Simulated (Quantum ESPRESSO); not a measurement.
# Single-point calculation, with input and output: LaSe

System: LaSe (2 atoms in the cell).
Method: Kohn-Sham DFT of a periodic cell, PBE, SSSP 1.3 efficiency PBE, no spin polarisation (Quantum ESPRESSO 7.5).

The structure derives from a Materials Project entry.

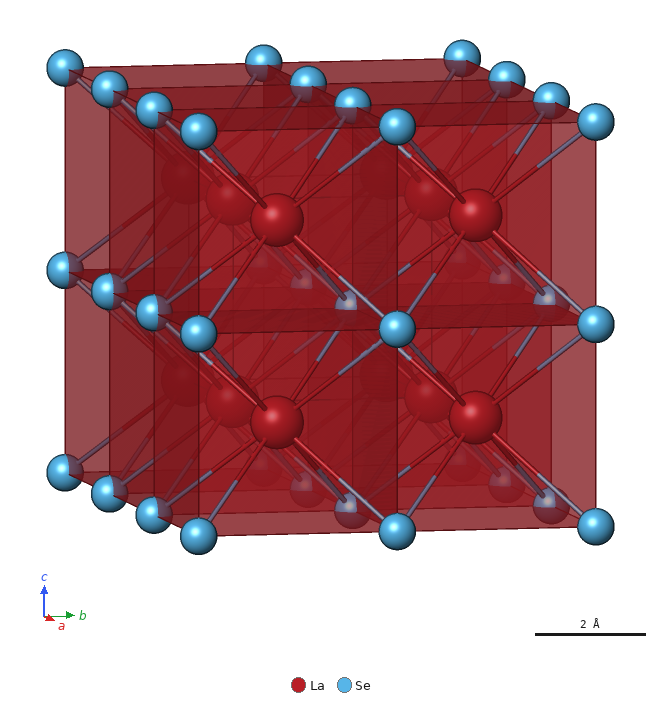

Fig. 1: The structure as given in the input (polyhedral view of the cell of the calculation, repeated 2 × 1 × 1, seen slightly off an axis; polyhedra are completed across the faces of the cell).

Summary:

- outcome: converged
- space group (tolerance 0.01 Å): Cm (8)
- electrons treated: 17
- free energy: −6831.2675 eV
- Fermi energy: 12.214 eV
- gap on the k-point mesh: none (metallic)
- pressure: 0.13 GPa
- largest force (length of the vector): 0.087 eV/Å
- hardware: 1 thread of Arm Neoverse V1, 24 GiB of memory available, shared host
- wall time: 4.4 min
- peak memory: 0.64 GiB

Notes on the run: negative rho.

Input:
```
&CONTROL
  calculation = 'scf'
  prefix = 'pwscf'
  outdir = './tmp'
  pseudo_dir = './pseudo'
  tprnfor = .true.
  tstress = .true.
  disk_io = 'nowf'
/
&SYSTEM
  ibrav = 0
  nat = 2
  ntyp = 2
  ecutwfc = 55
  ecutrho = 440
  nbnd = 15
  occupations = 'smearing'
  smearing = 'fd'
  degauss = 0.00367493
/
&ELECTRONS
  conv_thr = 4d-10
  electron_maxstep = 120
  mixing_beta = 0.5
/
ATOMIC_SPECIES
La   138.9055 La.paw.z_11.atompaw.wentzcovitch.v1.2.upf
Se    78.9710 Se_pbe_v1.uspp.F.UPF
CELL_PARAMETERS angstrom
   3.7135780000    0.0000000000    0.0000000000
   0.0000000000    3.7135780000    0.0000000000
   0.0000000000    0.0000000000    3.7135780000
ATOMIC_POSITIONS crystal
La    -0.0012230000   -0.0031330000    0.0040900000
Se     0.5020000000    0.4898820000    0.5058200000
K_POINTS automatic
7 7 7 0 0 0
```

Launched with:
```bash
OMP_NUM_THREADS=1 pw.x -in pw.in > pw.out
```

What the program printed:
```
This program is part of the open-source Quantum ESPRESSO suite
     for quantum simulation of materials; please cite
         "P. Giannozzi et al., J. Phys.:Condens. Matter 21 395502 (2009);
         "P. Giannozzi et al., J. Phys.:Condens. Matter 29 465901 (2017);
         "P. Giannozzi et al., J. Chem. Phys. 152 154105 (2020);
          URL
     in publications or presentations arising from this work. More details at

     file La.paw.z_11.atompaw.wentzcovitch.v1.2.upf: wavefunction(s)  6S 0P 5D 0D 4F 0F renormalized

     G-vector sticks info
     --------------------
     sticks:   dense  smooth     PW     G-vecs:    dense   smooth      PW
     Sum        1733     869    253                53811    19093    3071

     Using Slab Decomposition

     bravais-lattice index     =            0
     lattice parameter (alat)  =       7.0176  a.u.
     unit-cell volume          =     345.6004 (a.u.)^3
     number of atoms/cell      =            2
     number of atomic types    =            2
     number of electrons       =        17.00
     number of Kohn-Sham states=           15
     kinetic-energy cutoff     =      55.0000  Ry
     charge density cutoff     =     440.0000  Ry
     scf convergence threshold =      4.0E-10
     mixing beta               =       0.5000
     number of iterations used =            8  plain     mixing
     Exchange-correlation= SLA  PW   PBE  PBE
                           (   1   4   3   4   0   0   0)

     celldm(1)=   7.017645  celldm(2)=   0.000000  celldm(3)=   0.000000
     celldm(4)=   0.000000  celldm(5)=   0.000000  celldm(6)=   0.000000

     crystal axes: (cart. coord. in units of alat)
               a(1) = (   1.000000   0.000000   0.000000 )
               a(2) = (   0.000000   1.000000   0.000000 )
               a(3) = (   0.000000   0.000000   1.000000 )

     reciprocal axes: (cart. coord. in units 2 pi/alat)
               b(1) = (  1.000000  0.000000  0.000000 )
               b(2) = (  0.000000  1.000000  0.000000 )
               b(3) = (  0.000000  0.000000  1.000000 )

     PseudoPot. # 1 for La read from file:
     La.paw.z_11.atompaw.wentzcovitch.v1.2.upf
     Pseudo is Projector augmented-wave + core cor, Zval = 11.0
     Generated using ATOMPAW code
     Shape of augmentation charge: BESSEL
     Using radial grid of 1101 points,  8 beta functions with:
                l(1) =   0
                l(2) =   0
                l(3) =   1
                l(4) =   1
                l(5) =   2
                l(6) =   2
                l(7) =   3
                l(8) =   3
     Q(r) pseudized with 0 coefficients

     PseudoPot. # 2 for Se read from file:
     Se_pbe_v1.uspp.F.UPF
     Pseudo is Ultrasoft + core correction, Zval =  6.0
     Generated by new atomic code, or converted to UPF format
     Using radial grid of  877 points,  6 beta functions with:
                l(1) =   0
                l(2) =   0
                l(3) =   1
                l(4) =   1
                l(5) =   2
                l(6) =   2
     Q(r) pseudized with  8 coefficients,  rinner =    1.300   1.300   1.300
                                                       1.300   1.300

     atomic species   valence    mass     pseudopotential
     La               11.00   138.90550     La( 1.00)
     Se                6.00    78.97100     Se( 1.00)

     No symmetry found

   Cartesian axes

     site n.     atom                  positions (alat units)
         1        La     tau(   1) = (  -0.0012230  -0.0031330   0.0040900  )
         2        Se     tau(   2) = (   0.5020000   0.4898820   0.5058200  )

     number of k points=   172  Fermi-Dirac smearing, width (Ry)=  0.0037

     Number of k-points >= 100: set verbosity='high' to print them.

     Dense  grid:    53811 G-vectors     FFT dimensions: (  48,  48,  48)

     Smooth grid:    19093 G-vectors     FFT dimensions: (  36,  36,  36)

     Initial potential from superposition of free atoms

     starting charge      16.9914, renormalised to      17.0000

     negative rho (up, down):  5.270E-05 0.000E+00
     Starting wfcs are   36 randomized atomic wfcs

     Self-consistent Calculation

     iteration #  1     ecut=    55.00 Ry     beta= 0.50
     Davidson diagonalization with overlap
     ethr =  1.00E-02,  avg # of iterations =  1.4

     Threshold (ethr) on eigenvalues was too large:
     Diagonalizing with lowered threshold

     Davidson diagonalization with overlap
     ethr =  5.66E-05,  avg # of iterations =  6.4

     negative rho (up, down):  9.681E-05 0.000E+00

     total energy              =    -502.07702447 Ry
     estimated scf accuracy    <       0.00818905 Ry

     iteration #  2     ecut=    55.00 Ry     beta= 0.50
     Davidson diagonalization with overlap
     ethr =  4.82E-05,  avg # of iterations =  2.4

     negative rho (up, down):  1.221E-04 0.000E+00

     total energy              =    -502.08519875 Ry
     estimated scf accuracy    <       0.00094760 Ry

     iteration #  3     ecut=    55.00 Ry     beta= 0.50
     Davidson diagonalization with overlap
     c_bands:  2 eigenvalues not converged
     c_bands:  1 eigenvalues not converged
     c_bands:  2 eigenvalues not converged
     c_bands:  1 eigenvalues not converged
     c_bands:  2 eigenvalues not converged
     c_bands:  1 eigenvalues not converged
     c_bands:  1 eigenvalues not converged
     c_bands:  1 eigenvalues not converged
     c_bands:  2 eigenvalues not converged
     c_bands:  1 eigenvalues not converged
     c_bands:  1 eigenvalues not converged
     c_bands:  1 eigenvalues not converged
     c_bands:  1 eigenvalues not converged
     c_bands:  2 eigenvalues not converged
     c_bands:  1 eigenvalues not converged
     c_bands:  3 eigenvalues not converged
     c_bands:  1 eigenvalues not converged
     c_bands:  2 eigenvalues not converged
     c_bands:  2 eigenvalues not converged
     c_bands:  2 eigenvalues not converged
     c_bands:  1 eigenvalues not converged
     c_bands:  1 eigenvalues not converged
     c_bands:  1 eigenvalues not converged
     c_bands:  2 eigenvalues not converged
     c_bands:  3 eigenvalues not converged
     c_bands:  2 eigenvalues not converged
     c_bands:  1 eigenvalues not converged
     c_bands:  2 eigenvalues not converged
     c_bands:  1 eigenvalues not converged
     c_bands:  2 eigenvalues not converged
     c_bands:  2 eigenvalues not converged
     c_bands:  1 eigenvalues not converged
     c_bands:  1 eigenvalues not converged
     c_bands:  1 eigenvalues not converged
     c_bands:  2 eigenvalues not converged
     c_bands:  1 eigenvalues not converged
     c_bands:  2 eigenvalues not converged
     c_bands:  2 eigenvalues not converged
     c_bands:  2 eigenvalues not converged
     c_bands:  1 eigenvalues not converged
     c_bands:  1 eigenvalues not converged
     c_bands:  1 eigenvalues not converged
     c_bands:  1 eigenvalues not converged
     c_bands:  2 eigenvalues not converged
     ethr =  5.57E-06,  avg # of iterations = 15.6

     negative rho (up, down):  1.204E-04 0.000E+00

     total energy              =    -502.08822164 Ry
     estimated scf accuracy    <       0.00044735 Ry

     iteration #  4     ecut=    55.00 Ry     beta= 0.50
     Davidson diagonalization with overlap
     c_bands:  1 eigenvalues not converged
     c_bands:  2 eigenvalues not converged
     c_bands:  1 eigenvalues not converged
     c_bands:  1 eigenvalues not converged
     c_bands:  1 eigenvalues not converged
     c_bands:  1 eigenvalues not converged
     c_bands:  2 eigenvalues not converged
     c_bands:  1 eigenvalues not converged
     c_bands:  1 eigenvalues not converged
     c_bands:  1 eigenvalues not converged
     c_bands:  1 eigenvalues not converged
     c_bands:  2 eigenvalues not converged
     c_bands:  1 eigenvalues not converged
     c_bands:  1 eigenvalues not converged
     c_bands:  1 eigenvalues not converged
     c_bands:  1 eigenvalues not converged
     c_bands:  1 eigenvalues not converged
     c_bands:  1 eigenvalues not converged
     c_bands:  1 eigenvalues not converged
     c_bands:  2 eigenvalues not converged
     c_bands:  2 eigenvalues not converged
     c_bands:  1 eigenvalues not converged
     c_bands:  1 eigenvalues not converged
     c_bands:  1 eigenvalues not converged
     c_bands:  2 eigenvalues not converged
     c_bands:  3 eigenvalues not converged
     c_bands:  2 eigenvalues not converged
     c_bands:  1 eigenvalues not converged
     c_bands:  2 eigenvalues not converged
     c_bands:  1 eigenvalues not converged
     c_bands:  2 eigenvalues not converged
     c_bands:  3 eigenvalues not converged
     c_bands:  2 eigenvalues not converged
     ethr =  2.63E-06,  avg # of iterations = 12.8

     negative rho (up, down):  1.288E-04 0.000E+00

     total energy              =    -502.08882045 Ry
     estimated scf accuracy    <       0.00009983 Ry

     iteration #  5     ecut=    55.00 Ry     beta= 0.50
     Davidson diagonalization with overlap
     c_bands:  1 eigenvalues not converged
     c_bands:  1 eigenvalues not converged
     c_bands:  1 eigenvalues not converged
     c_bands:  1 eigenvalues not converged
     c_bands:  1 eigenvalues not converged
     c_bands:  1 eigenvalues not converged
     c_bands:  1 eigenvalues not converged
     c_bands:  1 eigenvalues not converged
     c_bands:  1 eigenvalues not converged
     c_bands:  1 eigenvalues not converged
     c_bands:  2 eigenvalues not converged
     c_bands:  1 eigenvalues not converged
     c_bands:  1 eigenvalues not converged
     c_bands:  1 eigenvalues not converged
     c_bands:  2 eigenvalues not converged
     ethr =  5.87E-07,  avg # of iterations =  9.0

     negative rho (up, down):  1.231E-04 0.000E+00

     total energy              =    -502.08888942 Ry
     estimated scf accuracy    <       0.00003233 Ry

     iteration #  6     ecut=    55.00 Ry     beta= 0.50
     Davidson diagonalization with overlap
     c_bands:  4 eigenvalues not converged
     c_bands:  1 eigenvalues not converged
     ethr =  1.90E-07,  avg # of iterations =  3.5

     negative rho (up, down):  1.209E-04 0.000E+00

     total energy              =    -502.08889469 Ry
     estimated scf accuracy    <       0.00000505 Ry

     iteration #  7     ecut=    55.00 Ry     beta= 0.50
     Davidson diagonalization with overlap
     c_bands:  1 eigenvalues not converged
     ethr =  2.97E-08,  avg # of iterations =  7.8

     negative rho (up, down):  1.222E-04 0.000E+00

     total energy              =    -502.08889950 Ry
     estimated scf accuracy    <       0.00000112 Ry

     iteration #  8     ecut=    55.00 Ry     beta= 0.50
     Davidson diagonalization with overlap
     ethr =  6.56E-09,  avg # of iterations =  6.5

     negative rho (up, down):  1.215E-04 0.000E+00

     total energy              =    -502.08890019 Ry
     estimated scf accuracy    <       0.00000133 Ry

     iteration #  9     ecut=    55.00 Ry     beta= 0.50
     Davidson diagonalization with overlap
     ethr =  6.56E-09,  avg # of iterations =  2.3

     negative rho (up, down):  1.211E-04 0.000E+00

     total energy              =    -502.08890036 Ry
     estimated scf accuracy    <       0.00000006 Ry

     iteration # 10     ecut=    55.00 Ry     beta= 0.50
     Davidson diagonalization with overlap
     c_bands:  1 eigenvalues not converged
     c_bands:  1 eigenvalues not converged
     ethr =  3.73E-10,  avg # of iterations =  8.7

     negative rho (up, down):  1.212E-04 0.000E+00

     total energy              =    -502.08890056 Ry
     estimated scf accuracy    <       0.00000017 Ry

     iteration # 11     ecut=    55.00 Ry     beta= 0.50
     Davidson diagonalization with overlap
     ethr =  3.73E-10,  avg # of iterations =  1.2

     negative rho (up, down):  1.215E-04 0.000E+00

     total energy              =    -502.08890050 Ry
     estimated scf accuracy    <       0.00000010 Ry

     iteration # 12     ecut=    55.00 Ry     beta= 0.50
     Davidson diagonalization with overlap
     ethr =  3.73E-10,  avg # of iterations =  4.8

     negative rho (up, down):  1.214E-04 0.000E+00

     total energy              =    -502.08890054 Ry
     estimated scf accuracy    <       0.00000001 Ry

     iteration # 13     ecut=    55.00 Ry     beta= 0.50
     Davidson diagonalization with overlap
     c_bands:  1 eigenvalues not converged
     ethr =  5.98E-11,  avg # of iterations =  4.3

     negative rho (up, down):  1.214E-04 0.000E+00

     total energy              =    -502.08890054 Ry
     estimated scf accuracy    <          3.8E-09 Ry

     iteration # 14     ecut=    55.00 Ry     beta= 0.50
     Davidson diagonalization with overlap
     ethr =  2.21E-11,  avg # of iterations =  5.5

     negative rho (up, down):  1.214E-04 0.000E+00

     total energy              =    -502.08890054 Ry
     estimated scf accuracy    <          8.8E-10 Ry

     iteration # 15     ecut=    55.00 Ry     beta= 0.50
     Davidson diagonalization with overlap
     ethr =  5.15E-12,  avg # of iterations =  4.9

     negative rho (up, down):  1.214E-04 0.000E+00

     End of self-consistent calculation

     Number of k-points >= 100: set verbosity='high' to print the bands.

     the Fermi energy is    12.2141 ev

!    total energy              =    -502.08890054 Ry
     estimated scf accuracy    <          4.8E-11 Ry
     smearing contrib. (-TS)   =      -0.00143376 Ry
     internal energy E=F+TS    =    -502.08746678 Ry

     The total energy is F=E-TS. E is the sum of the following terms:
     one-electron contribution =       5.73888501 Ry
     hartree contribution      =       7.35214400 Ry
     xc contribution           =     -43.02036217 Ry
     ewald contribution        =     -78.55826797 Ry
     one-center paw contrib.   =    -393.59986565 Ry

     convergence has been achieved in  15 iterations

     negative rho (up, down):  1.214E-04 0.000E+00

     Forces acting on atoms (cartesian axes, Ry/au):

     atom    1 type  1   force =     0.00138047   -0.00298684    0.00074054
     atom    2 type  2   force =    -0.00138047    0.00298684   -0.00074054

     Total force =     0.004770     Total SCF correction =     0.000002

     Computing stress (Cartesian axis) and pressure

     negative rho (up, down):  1.214E-04 0.000E+00
          total   stress  (Ry/bohr**3)                   (kbar)     P=        1.27
   0.00000875  -0.00000111   0.00000028            1.29       -0.16        0.04
  -0.00000111   0.00000840  -0.00000060           -0.16        1.24       -0.09
   0.00000028  -0.00000060   0.00000882            0.04       -0.09        1.30

=------------------------------------------------------------------------------=
   JOB DONE.
=------------------------------------------------------------------------------=
```

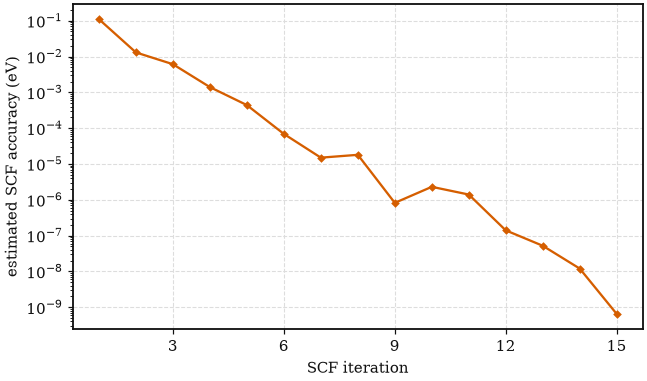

Fig. 2: Convergence of the self-consistent field: estimated SCF accuracy against the iteration. The field takes 15 iterations in all.

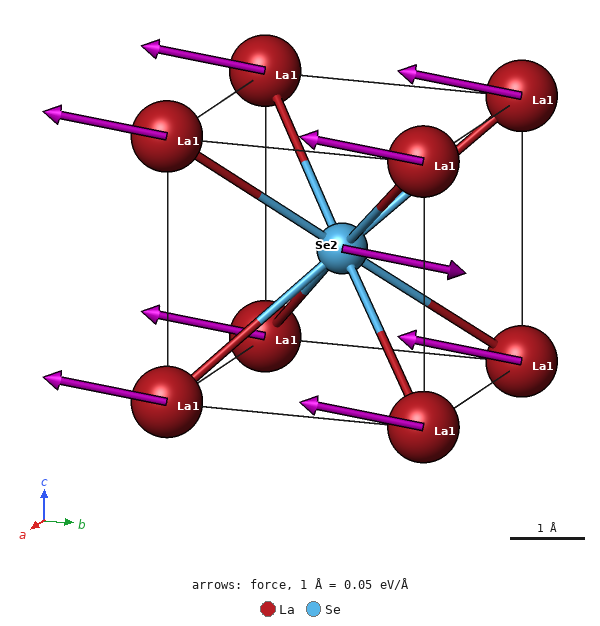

Fig. 3: Forces on the atoms as pink arrows (ball-and-stick view of the cell of the calculation, seen slightly off an axis; atoms are numbered from 1 in the order of the input). The largest act on La1 (0.09 eV/Å); Se2 (0.09 eV/Å). The geometry is not a stationary point of this energy.
